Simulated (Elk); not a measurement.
**Run report: SmO, optical-spectrum calculation (part 2 of 2)**

Continued. System: SmO (2 atoms in the cell). Method: DFT, PBE, all-electron APW+lo, Dirac cores, scalar-relativistic bands, spin-polarised (Elk 11.2.3 (patched build)); R·Gmax 8, 10×10×10 k-mesh, collinear spins. The structure derives from an entry of the Crystallography Open Database. It belongs to a series of runs on one base structure; here: absorption at the O K edge.

Geometry of the input (Å; fractional positions):
```
0.0000  2.5160  2.5160
2.5160  0.0000  2.5160
2.5160  2.5160  0.0000
Sm 0.0000  0.0000  0.0000
O  0.5000  0.5000  0.5000
```

**INFO.OUT, continued**
```
Moments :
 interstitial                :   0.2137636138
 muffin-tins
  species : 1 (Sm)
   atom 1                    :    3.615767435
  species : 2 (O)
   atom 1                    :   0.1370577588E-02
 total in muffin-tins        :    3.617138012
 total moment                :    3.830901626

┌─────────────────┐
│ Loop number : 2 │
└─────────────────┘

Energies :
 Fermi                       :     0.29714391217073
 sum of occupied eigenvalues :     -6463.1750339755
 electron kinetic            :      11357.979894851
 core electron kinetic       :      11155.309547742
 Coulomb                     :     -21625.804080347
 Coulomb potential           :     -17578.658844835
 nuclear-nuclear             :     -998.97215770814
 electron-nuclear            :     -23693.660588005
 Hartree                     :      3066.8286653663
 Madelung                    :     -12836.474657929
 xc potential                :     -242.21621399521
 xc effective B-field        :    -0.19134274309348
 external B-field            :      0.0000000000000
 exchange                    :     -239.43373782764
 correlation                 :     -3.7682072103288
 electron entropic           :    -0.49334246185840E-01
 total energy                :     -10511.075464781
 (external B-field energy excluded from total)

Charges :
 core                        :    46.00000000
 valence                     :    24.00000000
 interstitial                :    3.300720454
 muffin-tins (core leakage)
  species : 1 (Sm)
   atom 1                    :    58.54151435     (  0.7060365483E-04)
  species : 2 (O)
   atom 1                    :    8.157765200     (   0.000000000    )
 total in muffin-tins        :    66.69927955
 total calculated charge     :    69.99846549
 total charge                :    70.00000000
 error                       :   0.1534507200E-02

Moments :
 interstitial                :   0.2118547028
 muffin-tins
  species : 1 (Sm)
   atom 1                    :    3.873637068
  species : 2 (O)
   atom 1                    :   0.3650469787E-03
 total in muffin-tins        :    3.874002115
 total moment                :    4.085856818

RMS change in Kohn-Sham potential (target) :    2.579367579     (  0.1000000000E-05)
Absolute change in total energy (target)   :    2.289047343     (  0.1000000000E-04)

[... loops left out ...]

┌──────────────────┐
│ Loop number : 24 │
└──────────────────┘

Energies :
 Fermi                       :     0.39164827777356
 sum of occupied eigenvalues :     -6456.1833290372
 electron kinetic            :      11389.806377510
 core electron kinetic       :      11157.587048504
 Coulomb                     :     -21654.657422167
 Coulomb potential           :     -17525.588833052
 nuclear-nuclear             :     -998.97215770814
 electron-nuclear            :     -23804.245082932
 Hartree                     :      3148.5598184739
 Madelung                    :     -12891.863005641
 xc potential                :     -319.99312496603
 xc effective B-field        :    -0.40774818919534
 external B-field            :      0.0000000000000
 exchange                    :     -241.51944583614
 correlation                 :     -3.7822002947534
 electron entropic           :    -0.32964854889131E-01
 total energy                :     -10510.185655642
 (external B-field energy excluded from total)

Charges :
 core                        :    46.00000000
 valence                     :    24.00000000
 interstitial                :    2.649801346
 muffin-tins (core leakage)
  species : 1 (Sm)
   atom 1                    :    59.92176070     (  0.6349513027E-04)
  species : 2 (O)
   atom 1                    :    7.428437954     (   0.000000000    )
 total in muffin-tins        :    67.35019865
 total calculated charge     :    69.99907767
 total charge                :    70.00000000
 error                       :   0.9223276644E-03

Moments :
 interstitial                :   0.2577881973
 muffin-tins
  species : 1 (Sm)
   atom 1                    :    5.642976506
  species : 2 (O)
   atom 1                    :  -0.8917102503E-01
 total in muffin-tins        :    5.553805481
 total moment                :    5.811593678

RMS change in Kohn-Sham potential (target) :   0.1899240539E-07 (  0.1000000000E-05)
Absolute change in total energy (target)   :   0.7015381925E-05 (  0.1000000000E-04)

Convergence targets achieved

┌──────────────────┐
│ Loop number : 25 │
└──────────────────┘

Energies :
 Fermi                       :     0.39164828096084
 sum of occupied eigenvalues :     -6456.1833286274
 electron kinetic            :      11389.806377278
 core electron kinetic       :      11157.587048741
 Coulomb                     :     -21654.657421476
 Coulomb potential           :     -17525.588833750
 nuclear-nuclear             :     -998.97215770814
 electron-nuclear            :     -23804.245080840
 Hartree                     :      3148.5598170721
 Madelung                    :     -12891.863004601
 xc potential                :     -319.99312362544
 xc effective B-field        :    -0.40774819108010
 external B-field            :      0.0000000000000
 exchange                    :     -241.51944579320
 correlation                 :     -3.7822002939733
 electron entropic           :    -0.32964853060314E-01
 total energy                :     -10510.185655138
 (external B-field energy excluded from total)

Charges :
 core                        :    46.00000000
 valence                     :    24.00000000
 interstitial                :    2.649801359
 muffin-tins (core leakage)
  species : 1 (Sm)
   atom 1                    :    59.92176069     (  0.6349513026E-04)
  species : 2 (O)
   atom 1                    :    7.428437950     (   0.000000000    )
 total in muffin-tins        :    67.35019864
 total calculated charge     :    69.99907767
 total charge                :    70.00000000
 error                       :   0.9223276868E-03

Moments :
 interstitial                :   0.2577882480
 muffin-tins
  species : 1 (Sm)
   atom 1                    :    5.642976527
  species : 2 (O)
   atom 1                    :  -0.8917104693E-01
 total in muffin-tins        :    5.553805480
 total moment                :    5.811593728

┌──────────────────────────────┐
│ Self-consistent loop stopped │
└──────────────────────────────┘

Warning : the lowest level lies among the core levels :   -18.24571976      -4.129711644

Wrote STATE.OUT
```

**File EVALCORE.OUT**
```
Species :    1 (Sm), atom :    1
 n =  1, l =  0, k =  1 :   -1713.247499
 n =  2, l =  0, k =  1 :   -279.3887513
 n =  2, l =  1, k =  1 :   -264.7726372
 n =  2, l =  1, k =  2 :   -242.6176645
 n =  3, l =  0, k =  1 :   -60.81313954
 n =  3, l =  1, k =  1 :   -54.52815642
 n =  3, l =  1, k =  2 :   -50.04208610
 n =  3, l =  2, k =  2 :   -39.15127607
 n =  3, l =  2, k =  3 :   -38.17713040
 n =  4, l =  0, k =  1 :   -11.66635977
 n =  4, l =  1, k =  1 :   -9.256434786
 n =  4, l =  1, k =  2 :   -8.270354874
 n =  4, l =  2, k =  2 :   -4.306133890
 n =  4, l =  2, k =  3 :   -4.129711644

Species :    2 (O), atom :    1
```

**File LINENGY.OUT**
```
Species : 1 (Sm), atom : 1
 APW functions :
  l = 0, energy derivative = 0 :   0.1500000000
  l = 1, energy derivative = 0 :   0.1500000000
  l = 2, energy derivative = 0 :   0.1500000000
  l = 3, energy derivative = 0 :   0.1500000000
  l = 4, energy derivative = 0 :   0.1500000000
  l = 5, energy derivative = 0 :   0.1500000000
  l = 6, energy derivative = 0 :   0.1500000000
  l = 7, energy derivative = 0 :   0.1500000000
  l = 8, energy derivative = 0 :   0.1500000000
  l = 9, energy derivative = 0 :   0.1500000000
  l = 10, energy derivative = 0 :   0.1500000000
 local-orbital functions :
  l.o. = 1, l = 0, energy derivative = 0 :   0.1500000000
  l.o. = 1, l = 0, energy derivative = 1 :   0.1500000000
  l.o. = 2, l = 1, energy derivative = 0 :   0.1500000000
  l.o. = 2, l = 1, energy derivative = 1 :   0.1500000000
  l.o. = 3, l = 2, energy derivative = 0 :   0.1500000000
  l.o. = 3, l = 2, energy derivative = 1 :   0.1500000000
  l.o. = 4, l = 3, energy derivative = 0 :   0.1500000000
  l.o. = 4, l = 3, energy derivative = 1 :   0.1500000000
  l.o. = 5, l = 3, energy derivative = 0 :   0.1500000000
  l.o. = 5, l = 3, energy derivative = 0 :   0.4514929582
  l.o. = 6, l = 0, energy derivative = 0 :   0.1500000000
  l.o. = 6, l = 0, energy derivative = 0 :   -1.028460030
  l.o. = 7, l = 1, energy derivative = 0 :   0.1500000000
  l.o. = 7, l = 1, energy derivative = 0 :  -0.2637390966
  l.o. = 8, l = 3, energy derivative = 0 :   0.1500000000
  l.o. = 8, l = 3, energy derivative = 1 :   0.1500000000
  l.o. = 8, l = 3, energy derivative = 2 :   0.1500000000

Species : 2 (O), atom : 1
 APW functions :
  l = 0, energy derivative = 0 :   0.1500000000
  l = 1, energy derivative = 0 :   0.1500000000
  l = 2, energy derivative = 0 :   0.1500000000
  l = 3, energy derivative = 0 :   0.1500000000
  l = 4, energy derivative = 0 :   0.1500000000
  l = 5, energy derivative = 0 :   0.1500000000
  l = 6, energy derivative = 0 :   0.1500000000
  l = 7, energy derivative = 0 :   0.1500000000
  l = 8, energy derivative = 0 :   0.1500000000
  l = 9, energy derivative = 0 :   0.1500000000
  l = 10, energy derivative = 0 :   0.1500000000
 local-orbital functions :
  l.o. = 1, l = 0, energy derivative = 0 :   0.1500000000
  l.o. = 1, l = 0, energy derivative = 1 :   0.1500000000
  l.o. = 2, l = 1, energy derivative = 0 :   0.1500000000
  l.o. = 2, l = 1, energy derivative = 1 :   0.1500000000
  l.o. = 3, l = 0, energy derivative = 0 :   0.1500000000
  l.o. = 3, l = 0, energy derivative = 0 :  -0.1416260283
  l.o. = 4, l = 0, energy derivative = 0 :   0.1500000000
  l.o. = 4, l = 0, energy derivative = 0 :   -18.24437805
  l.o. = 5, l = 0, energy derivative = 0 :   0.1500000000
  l.o. = 5, l = 0, energy derivative = 1 :   0.1500000000
  l.o. = 5, l = 0, energy derivative = 2 :   0.1500000000
  l.o. = 6, l = 1, energy derivative = 0 :   0.1500000000
  l.o. = 6, l = 1, energy derivative = 1 :   0.1500000000
  l.o. = 6, l = 1, energy derivative = 2 :   0.1500000000
```

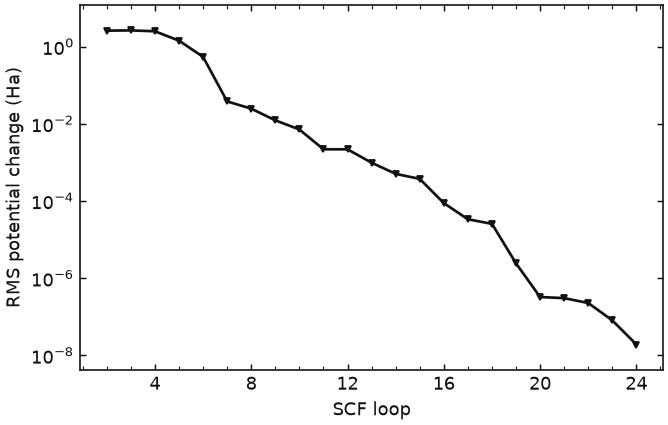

**Figure 1.** Convergence of the self-consistent field: RMS potential change against the SCF loop. The residual falls almost steadily, with no more than small rises.

**Results in brief**

- outcome: converged
- space group (tolerance 0.01 Å): Fm-3m (225)
- total energy: −10510.185655 hartree
- Fermi energy: 0.391648 hartree
- wall time: 4.2 min
- peak memory: 0.18 GiB

**Notes**

The electronic state found may not be the lowest one. The program warns: the lowest level lies among the core levels :   -18.24571976      -4.129711644 is it the species file's wish, or a core state in the basis a second time?.
